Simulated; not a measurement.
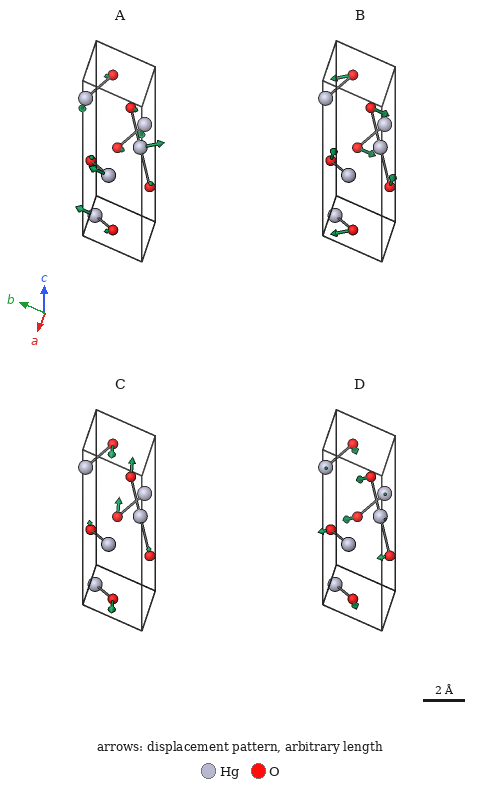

Four optical modes of crystalline HgO at the zone centre, in no order (one member of each degenerate set). The green arrows give the relative displacements of the atoms. Style: ball-and-stick. Shown: the cell of the calculation, from a free direction.

Theory: DFT PBE, scalar-relativistic, plane waves, PAW. Settings: plane-wave cutoff 420 eV; k-point mesh 9 × 9 × 4; occupations fixed; no spin polarisation.

Frequencies are those without the non-analytic (LO–TO) term.

Q: Rank the modes by frequency, softest first.

A: A (65 cm⁻¹), D (163 cm⁻¹), B (400 cm⁻¹), C (585 cm⁻¹). A, A₁: Atoms of one kind move against one another, with no net shift of any sublattice; it mainly bends the Hg–O bonds; the kinetic energy is shared as Hg 99 %, O 1 %. D, E: It mainly bends the Hg–O bonds; the kinetic energy is shared as O 73 %, Hg 27 %. B, A₁: The Hg atoms hardly move; atoms of one kind move against one another, with no net shift of their sublattice; the kinetic energy is shared as O 99 %, Hg 1 %. C, E: Of the bonds it mainly stretches Hg–O, some lengthening while others shorten; the kinetic energy is shared as O 94 %, Hg 6 %.

Time and hardware: the PBE phonon run behind this needed 6.7 min on 2 threads (processor not recorded). The program was a development build.
